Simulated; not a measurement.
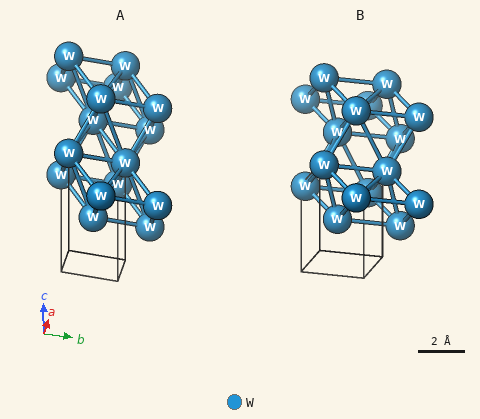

Two geometries of a crystal of W (set up in P-1), drawn at one scale. One is the start of a relaxation, the other its converged end. Style: ball-and-stick. Shown: the cell of the calculation, repeated 2 × 2 × 2 with one cell outlined, from a free direction.

These are results of DFT PBE, scalar-relativistic, plane waves, PAW, not measurements. (plane-wave cutoff 420 eV; k-point mesh 12 × 12 × 8; occupations gaussian; smearing width 0.15 eV; no spin polarisation; cell and atoms relaxed; force threshold 0.01 eV/Å; at most 80 steps)

Question: Which geometry has the lower energy?

Answer: Structure A is the relaxed one. Over 11 accepted moves (13 points after the start) the energy falls by 712 meV per atom. The largest force component goes from 2.1 to under 0.0001 eV/Å. The pressure goes from 13.76 to 0.00 GPa. At 2 points the geometry stayed and the basis and grid were re-selected for the new cell (energy shift of 1.1 meV per atom at most each time). The largest moves relative to the cell, 0.19 Å, are those of W atoms. The volume changes by −1.9 %, with a = b 2.855 → 2.756 Å (−3.4 %), c 4.037 → 4.503 Å (+11.5 %), γ 90.0° → 109.3°. Some distances before and after: W–W 4.037 → 3.187 Å, W–W 3.281 → 2.758 Å, W–W 2.713 → 3.182 Å, W–W 2.787 → 3.182 Å. The space group (tolerance 0.01 Å) goes from P-1 (No. 2) to Im-3m (No. 229).

The PBE cell relaxation behind this (2 atoms in its input) took 3.7 min on one thread of Arm Neoverse V2, with a peak memory of 0.63 GiB. Command: `dft run input.yaml --threads 1 --pin off --max-ram 2560MiB --backend cpu --events-out ev --progress --plain --runs-dir out`. The host was shared with other jobs. The program was a development build.
